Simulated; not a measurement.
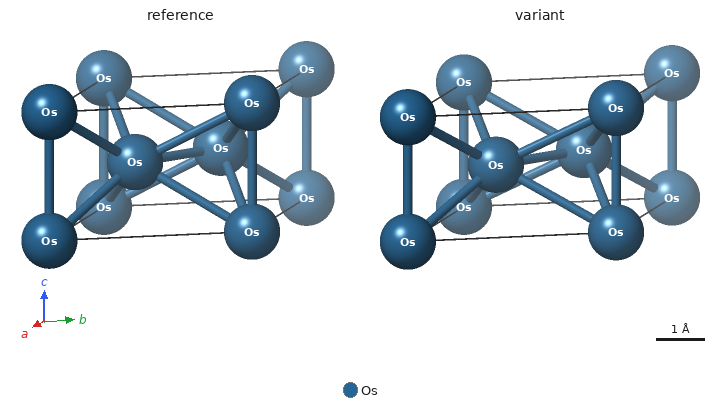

Left: a symmetric starting cell of Os (made from another compound by putting Os in place of Hf). Right: the same structure after one change, at the same scale. A ball-and-stick model of the cell of the calculation, seen slightly off an axis.

These are results of DFT PBE, scalar-relativistic, plane waves, PAW, not measurements. (plane-wave cutoff 420 eV; k-point mesh 12 × 12 × 16; occupations gaussian; smearing width 0.1 eV; no spin polarisation)

What distinguishes the right structure from the left one?

The cell is strained by −3.3 % along c and +2.7 % across it (volume +2.0 %), the atoms keeping their fractional coordinates. No relaxation follows. The starting cell wasn't computed here and needn't be at equilibrium, so pressure and forces aren't due to the change alone.

How do the computed properties respond?

The pressure is −25.2 GPa (not all of it need come from the change, since the unchanged cell can be under pressure at this level too). The principal stresses (compression positive) are −2.5 GPa along c and −36.6 GPa across it. All forces vanish by symmetry. Among the bonded contacts that change: Os–Os 2.758 → 2.667 Å, Os–Os 2.560 → 2.630 Å, Os–Os 2.908 → 2.949 Å. The space group stays P6/mmm (No. 191).

Run time: the PBE single point behind this (3 atoms in its input) took 23 s of wall time on one thread (processor not recorded). The command was `dft run input.yaml --threads 1 --pin off --max-ram 1331MiB --backend cpu --events-out ev --progress --plain --runs-dir out`. The program was a development build.
